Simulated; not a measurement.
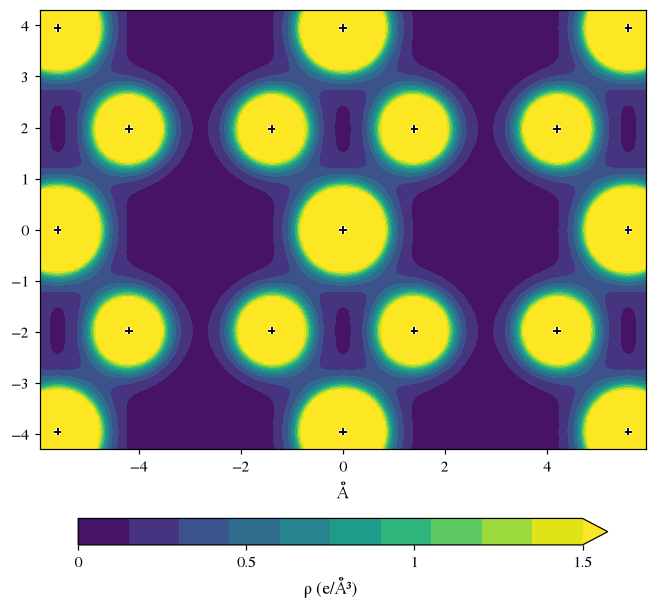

The valence electron density on a plane through atoms (crosses mark nuclei in the plane).

Computed with an electronic-structure code, DFT PBE, scalar-relativistic, plane waves, PAW.

Candidates:
A. AlGaN2, a = 7.75 Å, b = 7.75 Å, c = 7.75 Å, α = 109.37°, β = 109.37°, γ = 109.68°. Space group P-4m2; a cell that goes back to a database of computed crystals (as listed there, or changed since), not necessarily the ambient phase.
B. Bi2O3, a = 5.59 Å, b = 5.59 Å, c = 5.59 Å, α = 90.00°, β = 90.00°, γ = 90.00°. Space group Pn-3m.
C. Al7Ga8FeN16 (cell charge +1, with a compensating background) (cell with a defect), a = 7.75 Å, b = 7.75 Å, c = 7.75 Å, α = 109.37°, β = 109.37°, γ = 109.68°. Spin-polarised.

### Which candidate gave the map?

Candidate B: Bi2O3 on the (101̄) plane of the conventional cell, which holds Bi and O. Bi–O (2.42 Å): ρ is about 0.4 e/Å³ halfway.

Timing: 3 timed runs behind this (inputs of 10 to 32 atoms) took 11 to 17 s of wall time each, on 2 to 4 threads of various AMD EPYC, Arm Neoverse and Intel Xeon processors. The hosts were shared, so the times are rough. The program was a development build.
